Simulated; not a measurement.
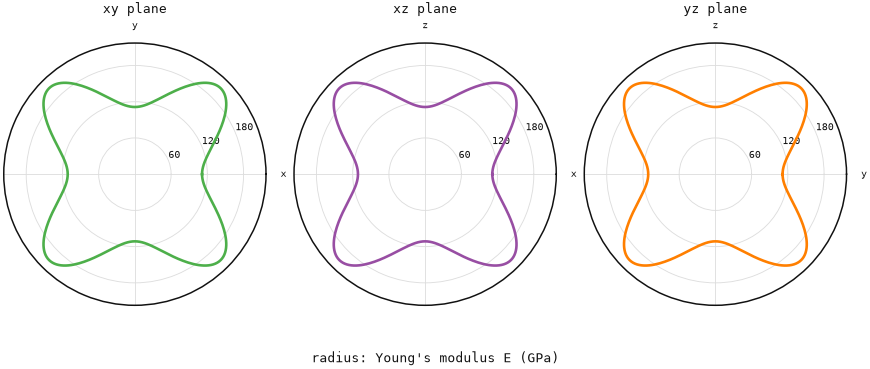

Calculation: elastic stress-strain coefficients at zero temperature from small strains of the given cell, Voigt order xx yy zz yz xz xy, Cartesian axes of the cell vectors; plane waves with PAW datasets, Γ-centred k mesh. Level: LDA, no spin polarisation.

wave cutoff 420 eV; k mesh 12×12×12; occupations Fermi–Dirac; smearing width 0.15 eV; ions relaxed; strain amplitude 0.005.

Structure:
```
CELL_PARAMETERS angstrom
3.62950 0.00000 0.00000
0.00000 3.62950 0.00000
0.00000 0.00000 3.62950
ATOMIC_POSITIONS crystal
Cu 0.00000 0.50000 0.50000
Cu 0.50000 0.00000 0.50000
Cu 0.50000 0.50000 0.00000
Pt 0.00000 0.00000 0.00000
```

Young's modulus as a function of direction in the xy, xz and yz planes for Cu₃Pt, space group Pm-3m (No. 221).

Over all directions E runs from 111 to 275 GPa, a ratio of 2.5. E is 111 GPa along x, y and z alike, and 275 GPa along the body diagonal x + y + z. The Hill averages are K = 219 GPa and G = 72 GPa, Poisson's ratio 0.35; K/G = 3.06, above Pugh's empirical 1.75, a sign of ductile behaviour in a metal.

Caveats: metal sensitive to the k mesh.

Input of the run:
```
crystal:
  lattice:
    - [3.6294987813, 0.0, 0.0]
    - [0.0, 3.6294987813, 0.0]
    - [0.0, 0.0, 3.6294987813]
  atoms:
    - { symbol: Cu, position: [0.0, 0.5, 0.5] }
    - { symbol: Cu, position: [0.5, 0.0, 0.5] }
    - { symbol: Cu, position: [0.5, 0.5, 0.0] }
    - { symbol: Pt, position: [0.0, 0.0, 0.0] }
basis:
  ecutwfc: 420
kpoints:
  mp_grid: { grid: [12, 12, 12] }
hamiltonian:
  xc: lda
scf:
  occupations: { method: fermi_dirac, width: 0.15 }
output:
  forces: true
  stress: true
  eigenvalues: true
elastic:
  mode: relaxed_ion
  amplitude: 0.005
  stencil: two_point
```

Launched with:
```bash
dft run input.yaml --threads 1 --pin off --max-ram 3072MiB --backend cpu --events-out ev --progress --plain --runs-dir out
```

Run time: the LDA elastic-constant run behind this (4 atoms in its input) took 2.3 min of wall time on one thread of Arm Neoverse V2, with a peak memory of 0.74 GiB. The host was shared with other jobs. The program was a development build.
